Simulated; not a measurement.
YSe, space group Fm-3m (No. 225), a = 5.750 Å, b = 5.750 Å, c = 5.750 Å, α = 90.00°, β = 90.00°, γ = 90.00°

```json
{"site": "Y", "Wyckoff": "4a", "x": "0.0000", "y": "0.0000", "z": "0.0000"}
{"site": "Se", "Wyckoff": "4b", "x": "0.0000", "y": "0.0000", "z": "0.5000"}
```

Origin: a calculation's input that goes back to an entry of the Crystallography Open Database (an earlier step may have relaxed or displaced it).

Describe the coordination of Y.

YSe6: an essentially ideal octahedron (coordination number 6, S = 0.00; next best trigonal prism, S = 16.7). Bonds: 6 × Y–Se 2.88 Å. The next neighbour, not counted, lies at 4.07 Å.

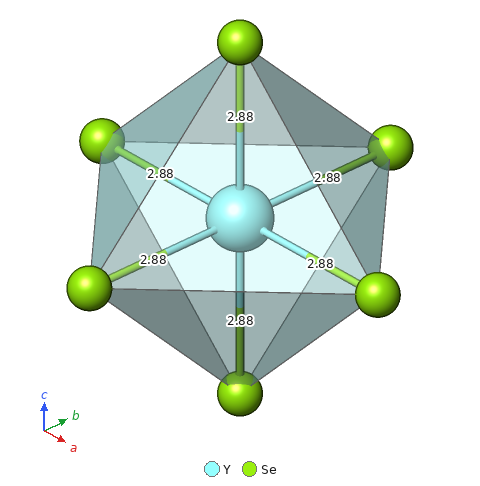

The polyhedron about Y. Continuous shape measures are computed against ideal polyhedra (0 is ideal; above about 3 the distortion is strong).

The PBE single point behind this (16 atoms in its input) took 5.9 s of wall time on 4 threads of Intel Xeon Platinum 8488C (Sapphire Rapids), with a peak memory of 1.2 GiB. The host was shared with other jobs. The program was a development build.
